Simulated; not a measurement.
**Two runs on EuAl$_{2}$Ge$_{2}$**

System: EuAl$_{2}$Ge$_{2}$ (P-3m1, 5 atoms in the cell).
Method of run A: Kohn-Sham DFT of a periodic cell, BLYP with D4, built-in PAW, spin-polarised.

The structure derives from an entry of the Crystallography Open Database. Text and figures count atoms from 1; the logs count them from 0 in places.

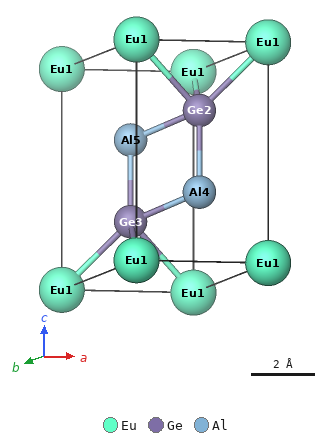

Figure 1. The input geometry (ball-and-stick view of the cell of the calculation, seen at an oblique angle; atoms are numbered from 1 in the order of the input). An atom can appear more than once, as a periodic image. Near neighbours in the periodic cell (some may lie outside the picture): Eu has 6 Ge at 3.13 Å; Ge has 4 Al at 2.53 to 2.71 Å and 3 Eu at 3.13 Å; Al has 4 Ge at 2.53 to 2.71 Å.

Input, run A:
```yaml
crystal:
  lattice:
    - [4.214, 0.0, 0.0]
    - [-2.107, 3.6494310515, 0.0]
    - [0.0, 0.0, 7.32]
  atoms:
    - { symbol: Eu, position: [0.0, 0.0, 0.0], spin: 7.0 }
    - { symbol: Ge, position: [0.6666666667, 0.3333333333, 0.7316] }
    - { symbol: Ge, position: [0.3333333333, 0.6666666667, 0.2684] }
    - { symbol: Al, position: [0.6666666667, 0.3333333333, 0.3617] }
    - { symbol: Al, position: [0.3333333333, 0.6666666667, 0.6383] }
hamiltonian:
  xc: blyp
  pseudopotentials: { kind: paw }
  dispersion: d4
magnetization:
  spin_polarized: true
kpoints:
  mp_grid: { grid: [7, 7, 4] }
scf:
  occupations: { method: fermi_dirac, width: 0.05 }
output:
  forces: true
  stress: true
relax:
  f_tol: 0.01
  max_steps: 40
  cell: { stress_tol: 0.05 }
```

Launched with:
```bash
dft run input.yaml --threads 2 --pin off --max-ram 5632MiB --backend cpu --events-out ev --progress --plain --runs-dir out
```

Hardware: 2 threads of Intel Xeon (Granite Rapids), 16 GiB of memory available, shared host.

Output, shortened to warnings, some set-up lines, iterations and results (run A):
```
Basis set: ecut = 420 eV, 2203 PW (Γ), exchange–correlation on 60×60×100 points (8 copies of the dense FFT grid, shifted against one another)
Symmetry: 12 space group operations
k-points: 28 of 196
Initial density: superposition of atomic densities (chi_scale 0.1, normalization cell)
[...]
SCF iter   1: F=—  HF=-18483.635254 eV  |F-HF|=—  |Δ(HF+E_count)|=         —  Δρ=2.78e-2 (↑2.78e-2 ↓1.99e-2)  dr2=1.91e0  dr2_m=3.12e-1  M=6.751 μB ∫|m|=6.868 μB  β_m=0.30  …
SCF iter   2: F=—  HF=-18483.715752 eV  |F-HF|=—  |Δ(HF+E_count)|=   8.05e-2  Δρ=1.95e-2 (↑1.95e-2 ↓1.52e-2)  dr2=1.20e0  dr2_m=1.42e-1  M=6.759 μB ∫|m|=6.881 μB  β_m=0.64  …
SCF iter   3: F=—  HF=-18483.922834 eV  |F-HF|=—  |Δ(HF+E_count)|=   2.07e-1  Δρ=1.37e-2 (↑1.37e-2 ↓3.91e-3)  dr2=3.31e-1  dr2_m=4.53e-2  M=6.829 μB ∫|m|=6.999 μB  β_m=0.58  …
SCF iter   4: F=—  HF=-18484.046705 eV  |F-HF|=—  |Δ(HF+E_count)|=   1.24e-1  Δρ=4.77e-3 (↑4.77e-3 ↓2.50e-3)  dr2=1.01e-1  dr2_m=3.32e-3  M=6.857 μB ∫|m|=7.032 μB  β_m=0.79  …
SCF iter   5: F=—  HF=-18484.099030 eV  |F-HF|=—  |Δ(HF+E_count)|=   5.23e-2  Δρ=1.30e-3 (↑1.30e-3 ↓9.46e-4)  dr2=9.85e-3  dr2_m=3.37e-4  M=6.906 μB ∫|m|=7.076 μB  β_m=0.90  …
[... 51 lines ...]
SCF iter   8: F=—  HF=-18484.157887 eV  |F-HF|=—  |Δ(HF+E_count)|=  5.93e-10  Δρ=9.17e-8 (↑9.17e-8 ↓3.01e-8)  dr2=1.81e-11  dr2_m=1.80e-12  M=6.844 μB ∫|m|=7.017 μB  β_m=0.96 …
SCF iter   9: F=—  HF=-18484.157887 eV  |F-HF|=—  |Δ(HF+E_count)|=  3.64e-12  Δρ=3.15e-8 (↑3.15e-8 ↓1.18e-8)  dr2=1.78e-12  dr2_m=2.52e-13  M=6.844 μB ∫|m|=7.017 μB  β_m=0.98 …
SCF iter  10: F=-18484.157887 eV  HF=-18484.157887 eV  |F-HF|=3.64e-12  |Δ(HF+E_count)|=    0.00e0  Δρ=2.15e-8 (↑2.15e-8 ↓3.47e-9)  dr2=5.28e-13  dr2_m=1.12e-13  M=6.844 μB …
SCF 5 converged in 10 iterations: F = -18484.157887 eV  dr2 = 5.28e-13
relax step   5: F+E_penalty+E_count = -18484.15788672 eV  Δ(F+E_penalty+E_count) = +9.181e-4 eV  max|allowed force component| = 4.202e-3 eV/Å  Δτ_max = 0.0000 Å  P = -0.011 …
basis re-selected at this cell: Δ(F+E_penalty+E_count) = +9.181e-4 eV, ΔP = -0.006 GPa vs the last step (what re-selecting the basis moved, of the pressure what is left beyond the Pulay correction that the steps carried, after the strain that the cell walked since its last selection, with what the …
SCF converged after 10 iterations
Magnetization: 6.8439 μB (28.9220 up, 22.0780 down)
Absolute magnetization: 7.0178 μB (∫|ρ↑−ρ↓|, with the PAW one-centre terms)
Spin contamination: 0.0578 ħ² per cell (⟨S²⟩ above its minimum at these occupations)
Per-site moments (μB) at R_I (Å): [(6.712191827711357, 1.2703253127920355), (-0.022140046527471355, 1.05174394744591), (-0.022140046527472056, 1.0517439474459098), (-0.004949279354978948, 1.0517439474459098), (-0.004949279354978393, 1.05174394744591)]
Free energy (F): -18484.157887 eV
Harris-Foulkes:  -18484.157887 eV  (|F-HF|=3.64e-12)
Internal energy: -18484.136011 eV  (E = F + TS)
E sigma→0 (E₀):  -18484.146949 eV
Entropy (-TS):   -0.021876 eV (-4.375 meV/atom)
Fermi energy:    9.903398 eV
--- Per-component energies (eV) ---
  E_band       = -244.629561
  E_kinetic    = 627.585329
  E_local      = -7378.926932  (includes V_loc(G=0)·N_el)
  E_nonlocal   = 1316.787429
  E_hartree    = 3211.193399
  E_xc         = -404.153434
  E_vxc        = -384.838154  (∫ρ·V_xc dr)
  E_paw        = -11414.968601  (= ΣΔE_a)
  E_vpaw       = -847.624630  (= ΣTr[D̂ρ^β])
  E_aug_tail   = 0.000572  (compensation charges beyond the density's cutoff)
  E_ewald      = -4439.167763
  E_disp       = -2.879483  (pairwise vdW)
  E_core_change = 0.393473  (= ΣΔE_core)
  E_smearing   = -0.021876  (= −TS)
  E_closure    = 0.000000  (closes the sum)
  Σ components = -18484.157887   (vs F -18484.157887, Δ=0.00e0)
--- Forces (eV/Å), atoms counted from 1 ---
  atom   1  Eu     0.00000000     0.00000000     0.00000000
  atom   2  Ge     0.00000000     0.00000000     0.00420223
  atom   3  Ge    -0.00000000    -0.00000000    -0.00420223
  atom   4  Al     0.00000000     0.00000000    -0.00110694
  atom   5  Al     0.00000000    -0.00000000     0.00110694
  max |Σ_I F_I| component: 1.85e-17 eV/Å
[...]
```

The input of run B differs as follows (lines with − go, lines with + come):
```diff
-  dispersion: d4
+  dispersion: d3bj
```

Predict how the results change.

The total energies belong to different models, so their difference says nothing on which is more stable or more accurate. The volume per atom goes from 21.98 to 21.40 Å³. The SCF takes 52 iterations over all geometry steps against 51.

Output, shortened to warnings, some set-up lines, iterations and results (run B):
```
Basis set: ecut = 420 eV, 2203 PW (Γ), exchange–correlation on 60×60×100 points (8 copies of the dense FFT grid, shifted against one another)
Symmetry: 12 space group operations
k-points: 28 of 196
Initial density: superposition of atomic densities (chi_scale 0.1, normalization cell)
[...]
SCF iter   1: F=—  HF=-18484.550294 eV  |F-HF|=—  |Δ(HF+E_count)|=         —  Δρ=2.78e-2 (↑2.78e-2 ↓1.99e-2)  dr2=1.91e0  dr2_m=3.12e-1  M=6.751 μB ∫|m|=6.868 μB  β_m=0.30  …
SCF iter   2: F=—  HF=-18484.630793 eV  |F-HF|=—  |Δ(HF+E_count)|=   8.05e-2  Δρ=1.95e-2 (↑1.95e-2 ↓1.52e-2)  dr2=1.20e0  dr2_m=1.42e-1  M=6.759 μB ∫|m|=6.881 μB  β_m=0.64  …
SCF iter   3: F=—  HF=-18484.837875 eV  |F-HF|=—  |Δ(HF+E_count)|=   2.07e-1  Δρ=1.37e-2 (↑1.37e-2 ↓3.91e-3)  dr2=3.31e-1  dr2_m=4.53e-2  M=6.829 μB ∫|m|=6.999 μB  β_m=0.58  …
SCF iter   4: F=—  HF=-18484.961746 eV  |F-HF|=—  |Δ(HF+E_count)|=   1.24e-1  Δρ=4.77e-3 (↑4.77e-3 ↓2.50e-3)  dr2=1.01e-1  dr2_m=3.32e-3  M=6.857 μB ∫|m|=7.032 μB  β_m=0.79  …
SCF iter   5: F=—  HF=-18485.014071 eV  |F-HF|=—  |Δ(HF+E_count)|=   5.23e-2  Δρ=1.30e-3 (↑1.30e-3 ↓9.46e-4)  dr2=9.85e-3  dr2_m=3.37e-4  M=6.906 μB ∫|m|=7.076 μB  β_m=0.90  …
[... 52 lines ...]
SCF iter   8: F=—  HF=-18485.113651 eV  |F-HF|=—  |Δ(HF+E_count)|=  5.75e-10  Δρ=1.41e-7 (↑1.41e-7 ↓5.98e-8)  dr2=4.94e-11  dr2_m=3.63e-12  M=6.836 μB ∫|m|=7.009 μB  β_m=0.96 …
SCF iter   9: F=—  HF=-18485.113651 eV  |F-HF|=—  |Δ(HF+E_count)|=  7.28e-12  Δρ=5.66e-8 (↑5.66e-8 ↓2.39e-8)  dr2=6.58e-12  dr2_m=8.28e-13  M=6.836 μB ∫|m|=7.009 μB  β_m=0.98 …
SCF iter  10: F=-18485.113651 eV  HF=-18485.113651 eV  |F-HF|=7.28e-12  |Δ(HF+E_count)|=  7.28e-12  Δρ=4.89e-8 (↑4.89e-8 ↓7.42e-9)  dr2=4.14e-12  dr2_m=5.87e-13  M=6.836 μB …
SCF 5 converged in 10 iterations: F = -18485.113651 eV  dr2 = 4.14e-12
relax step   5: F+E_penalty+E_count = -18485.11365060 eV  Δ(F+E_penalty+E_count) = +1.905e-3 eV  max|allowed force component| = 4.187e-3 eV/Å  Δτ_max = 0.0000 Å  P = -0.015 …
basis re-selected at this cell: Δ(F+E_penalty+E_count) = +1.905e-3 eV, ΔP = -0.012 GPa vs the last step (what re-selecting the basis moved, of the pressure what is left beyond the Pulay correction that the steps carried, after the strain that the cell walked since its last selection, with what the …
SCF converged after 10 iterations
Magnetization: 6.8361 μB (28.9181 up, 22.0819 down)
Absolute magnetization: 7.0101 μB (∫|ρ↑−ρ↓|, with the PAW one-centre terms)
Spin contamination: 0.0593 ħ² per cell (⟨S²⟩ above its minimum at these occupations)
Per-site moments (μB) at R_I (Å): [(6.694722609173578, 1.2569964770268969), (-0.02207942792839792, 1.0440957860984903), (-0.022079427928397972, 1.0440957860984903), (-0.0048873953267723974, 1.0440957860984903), (-0.004887395326772644, 1.0440957860984903)]
Free energy (F): -18485.113651 eV
Harris-Foulkes:  -18485.113651 eV  (|F-HF|=7.28e-12)
Internal energy: -18485.091839 eV  (E = F + TS)
E sigma→0 (E₀):  -18485.102745 eV
Entropy (-TS):   -0.021811 eV (-4.362 meV/atom)
Fermi energy:    10.231494 eV
--- Per-component energies (eV) ---
  E_band       = -229.087307
  E_kinetic    = 630.022422
  E_local      = -7325.690315  (includes V_loc(G=0)·N_el)
  E_nonlocal   = 1315.928598
  E_hartree    = 3191.947461
  E_xc         = -405.205142
  E_vxc        = -386.243638  (∫ρ·V_xc dr)
  E_paw        = -11414.531354  (= ΣΔE_a)
  E_vpaw       = -846.999793  (= ΣTr[D̂ρ^β])
  E_aug_tail   = 0.000616  (compensation charges beyond the density's cutoff)
  E_ewald      = -4474.028244
  E_disp       = -3.929354  (pairwise vdW)
  E_core_change = 0.393473  (= ΣΔE_core)
  E_smearing   = -0.021811  (= −TS)
  E_closure    = 0.000000  (closes the sum)
  Σ components = -18485.113651   (vs F -18485.113651, Δ=0.00e0)
--- Forces (eV/Å), atoms counted from 1 ---
  atom   1  Eu     0.00000000     0.00000000     0.00000000
  atom   2  Ge     0.00000000    -0.00000000     0.00418700
  atom   3  Ge     0.00000000     0.00000000    -0.00418700
  atom   4  Al     0.00000000    -0.00000000    -0.00209388
  atom   5  Al     0.00000000     0.00000000     0.00209388
  max |Σ_I F_I| component: 1.73e-18 eV/Å
[...]
```

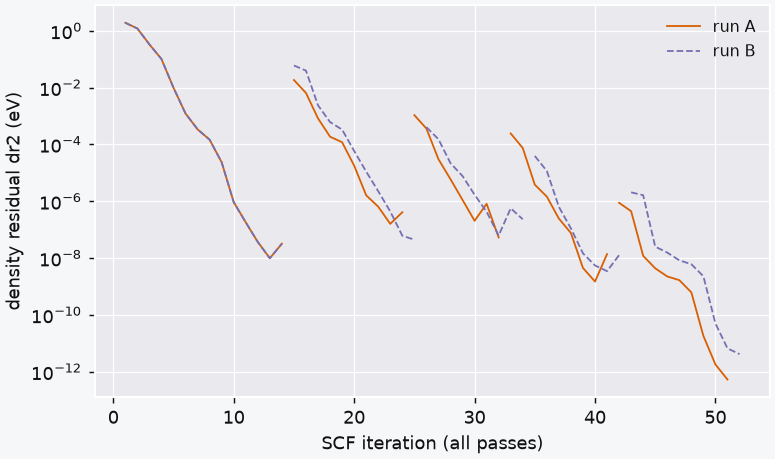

Figure 2. Convergence of the two runs: density residual dr2 against the SCF iteration. A break in a curve parts two SCF passes. Run A takes 51 iterations in all, and run B takes 52.

The two runs side by side:

```csv
quantity,run A,run B
outcome,converged,converged
free energy per atom (eV),−3696.8316,−3697.0227
"energy per atom, smearing taken to zero (eV)",−3696.8294,−3697.0205
net moment of the cell (μB),6.84,6.84
absolute moment of the cell (μB),7.02,7.01
pressure (GPa),−0.01,−0.01
volume per atom (Å³),21.98,21.40
largest force (eV/Å),0.004,0.004
SCF iterations,51,52
irreducible k-points,28,28
wall time (shared host),20 s,22 s
```

For both runs: Points of doubt noted for this run: forces on files of another functional.
